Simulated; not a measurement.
**Si₈SO₁₅ (cell with a defect): density, localisation and related maps**

Input file:

```
crystal:
  lattice:
    - [-4.9817508079, -4.9817508079, 0.0]
    - [-4.9817508079, 4.9817508079, 0.0]
    - [0.0, 0.0, -7.3354258847]
  atoms:
    - { symbol: Si, position: [0.5, 0.0, 0.5] }
    - { symbol: Si, position: [0.5, 0.5, 0.0] }
    - { symbol: Si, position: [1.0, 0.5, 0.5] }
    - { symbol: Si, position: [1.0, 1.0, 0.0] }
    - { symbol: Si, position: [0.25, 0.25, 0.25] }
    - { symbol: Si, position: [0.25, 0.75, 0.75] }
    - { symbol: Si, position: [0.75, 0.75, 0.25] }
    - { symbol: Si, position: [0.75, 0.25, 0.75] }
    - { symbol: S, position: [0.3267857661, 0.0767857661, 0.375] }
    - { symbol: O, position: [0.3267857661, 0.5767857661, 0.875] }
    - { symbol: O, position: [0.8267857661, 0.5767857661, 0.375] }
    - { symbol: O, position: [0.8267857661, 0.0767857661, 0.875] }
    - { symbol: O, position: [0.0767857661, 0.1732142339, 0.125] }
    - { symbol: O, position: [0.0767857661, 0.6732142339, 0.625] }
    - { symbol: O, position: [0.5767857661, 0.6732142339, 0.125] }
    - { symbol: O, position: [0.5767857661, 0.1732142339, 0.625] }
    - { symbol: O, position: [0.4232142339, 0.3267857661, 0.125] }
    - { symbol: O, position: [0.4232142339, 0.8267857661, 0.625] }
    - { symbol: O, position: [0.9232142339, 0.8267857661, 0.125] }
    - { symbol: O, position: [0.9232142339, 0.3267857661, 0.625] }
    - { symbol: O, position: [0.1732142339, 0.4232142339, 0.375] }
    - { symbol: O, position: [0.1732142339, 0.9232142339, 0.875] }
    - { symbol: O, position: [0.6732142339, 0.9232142339, 0.375] }
    - { symbol: O, position: [0.6732142339, 0.4232142339, 0.875] }
  host:
    lattice:
      - [-2.490875404, 2.490875404, 3.6677129423]
      - [2.490875404, -2.490875404, 3.6677129423]
      - [2.490875404, 2.490875404, -3.6677129423]
    atoms:
      - { symbol: Si, position: [0.0, 0.0, 0.0] }
      - { symbol: Si, position: [0.75, 0.25, 0.5] }
      - { symbol: O, position: [0.375, 0.2214284677, 0.3464284677] }
      - { symbol: O, position: [0.9714284677, 0.625, 0.8464284677] }
      - { symbol: O, position: [0.7785715323, 0.125, 0.1535715323] }
      - { symbol: O, position: [0.875, 0.0285715323, 0.6535715323] }
basis:
  ecutwfc: 420
  xc_grid: 2
kpoints:
  mp_grid: { grid: [2, 2, 2], shift: [0.5, 0.5, 0.5] }
hamiltonian:
  xc: pbesol
scf:
  occupations: { method: gaussian, width: 0.02 }
output:
  forces: true
  stress: false
  eigenvalues: true
  charged_corrections:
    defect_position: [0.32678577, 0.07678577, 0.375]
    epsilon: [[3.8701, 0.0, 0.0], [0.0, 3.8701, 0.0], [0.0, 0.0, 4.095]]
  write_density: true
  write_potential: true
  elf: true
  volumetric_format: npy
relax:
  adjacent_minimum: "off"
  f_tol: 0.03
  max_steps: 40
```

Command:

```sh
dft run input.yaml --threads 8 --pin off --max-ram 16384MiB --backend cpu --events-out ev --progress --plain --runs-dir out
```

The fields are those of the run's last geometry, not of the input's.

Method: DFT PBEsol, scalar-relativistic, plane waves, PAW.

Core electrons are frozen (PAW), and the valence fields are smoothed inside the atomic spheres.

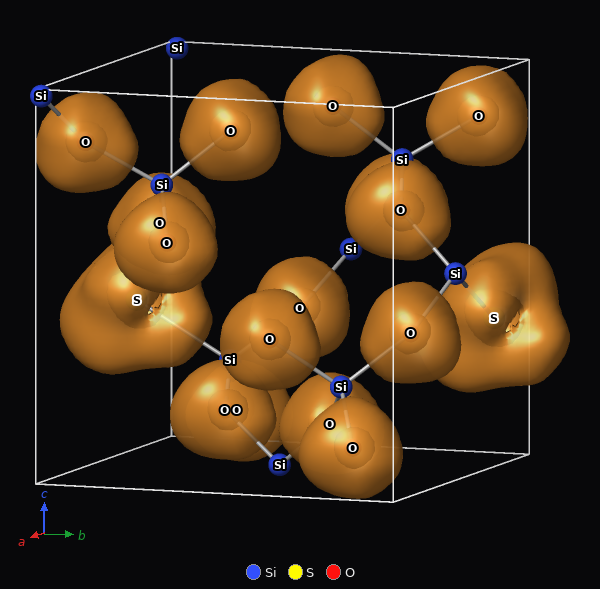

Figure 1. Isosurface of the ELF at 0.7 (orange), seen slightly off an axis. Core shells and regions of very low density are left out. Sticks mark near contacts.

Q: Where are the electrons localised?

A: At this value the surface marks out 15 regions on O in which the atom's valence shell and bonds are merged and one region on S in which the atom's valence shell and bonds are merged, counted in one cell of 24 atoms. Any copies at cell faces, edges or corners count once. Profiles from the grid: Si–O (1.61 Å): the ELF peaks at about 0.85 between the atoms, as expected for a polar covalent bond. Si–S (2.10 Å): the ELF peaks at about 0.90 between the atoms; a shared electron pair.

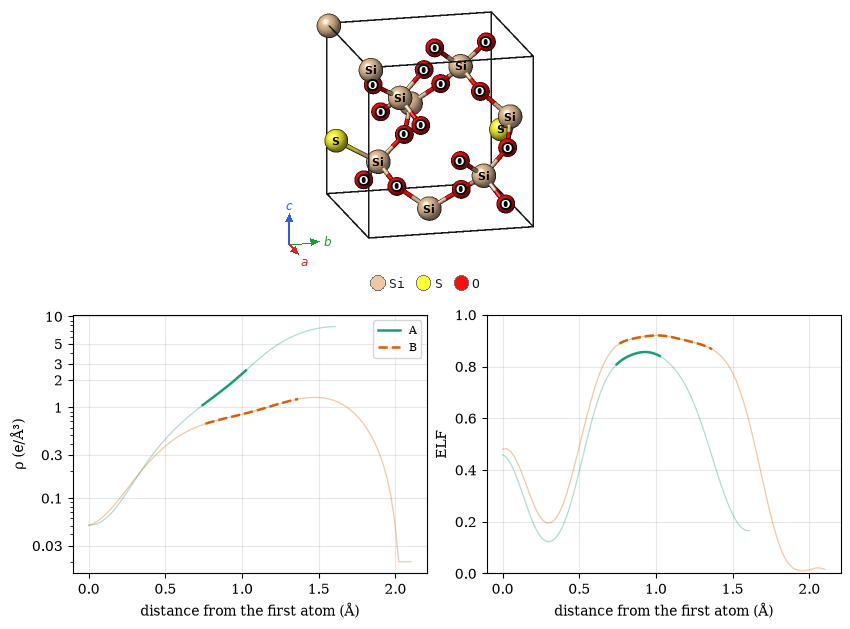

Figure 2. Valence charge density (pseudo) and electron localisation function along straight lines between neighbouring atoms. Thin, pale parts lie inside the atomic spheres. The structure is drawn too.

Q: Which curve belongs to which contact (Si–O and Si–S)? The first atom named is at distance zero.

A: Curve A: Si–O (1.61 Å): ρ is about 1.3 e/Å³ halfway; the ELF peaks at about 0.85 between the atoms, as expected for a short, strongly polar bond. Curve B: Si–S (2.10 Å): ρ at the midpoint is about 0.88 e/Å³; the ELF peaks at about 0.90 between the atoms: a shared electron pair.

Q: Metal or insulator at this level of theory?

A: It is gapped, with a Kohn–Sham gap of 5.7 eV at the computed k-points (the band edges may lie off the mesh, which would make the gap smaller).

Timing: the PBEsol relaxation behind this (24 atoms in its input) needed 20 s (wall time) on 8 threads of Arm Neoverse V1, with a peak memory of 0.79 GiB. The machine was shared, and the program was a development build.
